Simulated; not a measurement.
A series of calculations on LiPb

## 1. Relaxation

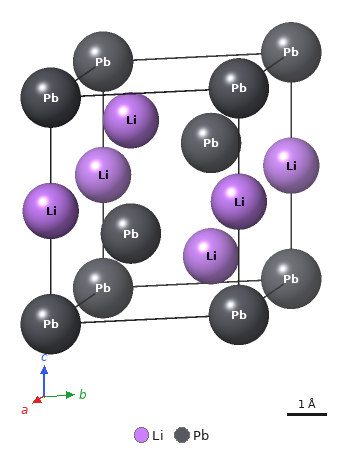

Crystalline LiPb (set up in R-3m), before the relaxation. A spheres-only model of the cell of the calculation, seen slightly off an axis.

Case: biaxial strain in the a-b plane of +2.0 %; c and atoms relaxed.

Method: DFT PBEsol, scalar-relativistic, plane waves, PAW.

Input
```yaml
crystal:
  lattice:
    - [5.0663512723, 0.0, 0.0]
    - [-2.5331756361, 4.3875889063, 0.0]
    - [0.0, 0.0, 6.0227339644]
  atoms:
    - { symbol: Li, position: [0.3333333333, 0.6666666667, 0.1666666667] }
    - { symbol: Li, position: [0.0, 0.0, 0.5] }
    - { symbol: Li, position: [0.6666666667, 0.3333333333, 0.8333333333] }
    - { symbol: Pb, position: [0.0, 0.0, 0.0] }
    - { symbol: Pb, position: [0.6666666667, 0.3333333333, 0.3333333333] }
    - { symbol: Pb, position: [0.3333333333, 0.6666666667, 0.6666666667] }
basis:
  ecutwfc: 420
kpoints:
  mp_grid: { grid: [12, 12, 6] }
hamiltonian:
  xc: pbesol
scf:
  occupations: { method: gaussian, width: 0.1 }
output:
  forces: true
  stress: true
  eigenvalues: true
relax:
  adjacent_minimum: "off"
  f_tol: 0.008
  max_steps: 40
  cell: { stress_tol: 0.015, fix: [a, b, gamma] }
```

Run as
```bash
dft run input.yaml --threads 1 --pin off --max-ram 2560MiB --backend cpu --events-out ev --progress --plain --runs-dir out
```

**Predict the outcome.**

The atoms keep their places relative to the cell (all moves are under 0.005 Å). The volume changes by −0.5 %, with a = b unchanged at 5.066 Å, c 6.023 → 5.995 Å (−0.5 %). Among the contacts that change: Li1–Pb6 3.011 → 2.998 Å. The space group stays R-3m (No. 166). The energy falls by 0.5 meV per cell of the calculation in 1 accepted move (2 points after the start). All forces vanish by symmetry, so only the cell relaxes. Pressure: −0.97 GPa at the start and −0.82 GPa at the end. At 1 point the geometry stayed and the basis and grid were re-selected for the new cell (energy shift of 0.1 meV per cell of the calculation at most each time). Cost: 99 s on 1 thread of Arm Neoverse V1 (shared host), peak memory 0.59 GiB.

Step by step:

```tsv
step	E − E(0), meV/atom	pressure, GPa	volume, Å³/atom	note
0	0.00	-0.97	22.313	
1	-0.10	-0.82	22.211	
2	-0.09	-0.82	22.211	same geometry, new basis
```

## 2. Relaxation

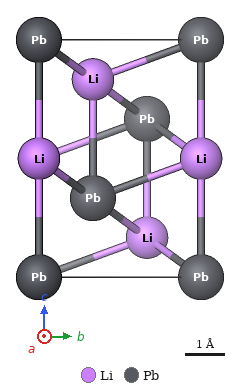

Crystalline LiPb (set up in R-3m), before the relaxation. A ball-and-stick model of the cell of the calculation, seen along the a axis.

Case: biaxial strain in the a-b plane of -2.0 %; c and atoms relaxed.

Computed with DFT PBEsol, scalar-relativistic, plane waves, PAW.

The input:
```yaml
crystal:
  lattice:
    - [4.8676708302, 0.0, 0.0]
    - [-2.4338354151, 4.2155265962, 0.0]
    - [0.0, 0.0, 6.1690351943]
  atoms:
    - { symbol: Li, position: [0.3333333333, 0.6666666667, 0.1666666667] }
    - { symbol: Li, position: [0.0, 0.0, 0.5] }
    - { symbol: Li, position: [0.6666666667, 0.3333333333, 0.8333333333] }
    - { symbol: Pb, position: [0.0, 0.0, 0.0] }
    - { symbol: Pb, position: [0.6666666667, 0.3333333333, 0.3333333333] }
    - { symbol: Pb, position: [0.3333333333, 0.6666666667, 0.6666666667] }
basis:
  ecutwfc: 420
kpoints:
  mp_grid: { grid: [12, 12, 6] }
hamiltonian:
  xc: pbesol
scf:
  occupations: { method: gaussian, width: 0.1 }
output:
  forces: true
  stress: true
  eigenvalues: true
relax:
  adjacent_minimum: "off"
  f_tol: 0.008
  max_steps: 40
  cell: { stress_tol: 0.015, fix: [a, b, gamma] }
```

Run as
```bash
dft run input.yaml --threads 1 --pin off --max-ram 2560MiB --backend cpu --events-out ev --progress --plain --runs-dir out
```

What does the optimiser find from here?

Answer. The atoms keep their places relative to the cell (all moves are under 0.005 Å). Cell: a = b unchanged at 4.868 Å, c 6.169 → 6.199 Å (+0.5 %). Volume +0.5 %. Among the contacts that change: Li1–Pb6 3.085 → 3.099 Å. The space group stays R-3m (No. 166). Over 2 accepted moves (3 points after the start) the energy falls by 0.5 meV per cell of the calculation. All forces vanish by symmetry, so only the cell relaxes. The pressure goes from 1.05 to 0.87 GPa. At 1 point the geometry stayed and the basis and grid were re-selected for the new cell (energy shift of 0.1 meV per cell of the calculation at most each time).

## 3. Series

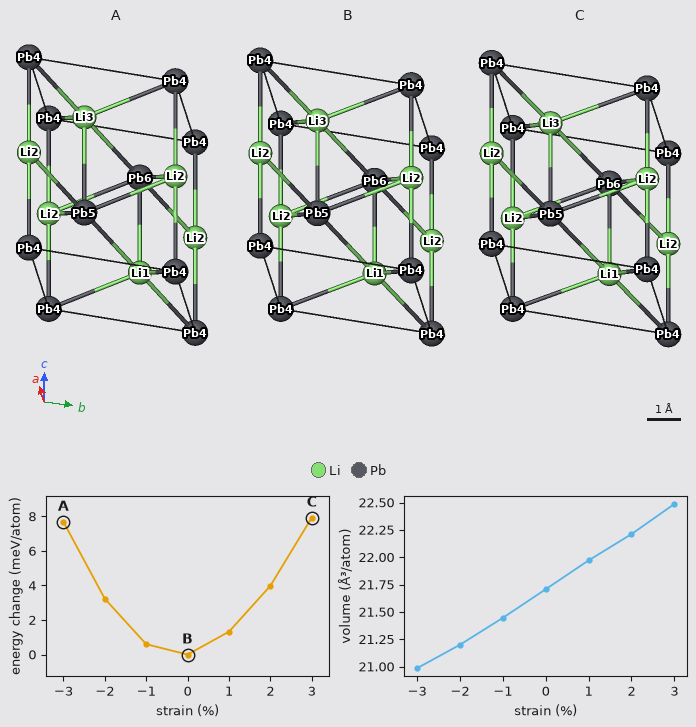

Members of a series of calculations on a crystal of LiPb (set up in R-3m), marked on the first curve. Style: ball-and-stick. Shown: the cell of the calculation, from a free direction.

These are results of an electronic-structure code, DFT PBEsol, scalar-relativistic, plane waves, PAW, not measurements. Settings: plane-wave cutoff 420 eV; k-point mesh 12 × 12 × 6; occupations gaussian; smearing width 0.1 eV; no spin polarisation.

**Which kind of strain is it, and how does the structure respond?**

Biaxial strain in the a–b plane, c and atoms relaxed. A (strain −3.0 %): energy change 7.7 meV/atom, volume 20.98 Å³ per atom. B (strain 0.0 %): energy change 0.0 meV/atom, volume 21.71 Å³ per atom. C (strain 3.0 %): energy change 7.9 meV/atom, volume 22.49 Å³ per atom. The rest compares A with C. The volume changes by +7.2 %, with a = b 4.818 → 5.116 Å (+6.2 %), c 6.263 → 5.952 Å (−5.0 %). Some distances before and after: Li–Pb 3.132 → 2.976 Å, Li–Pb 2.971 → 3.116 Å.
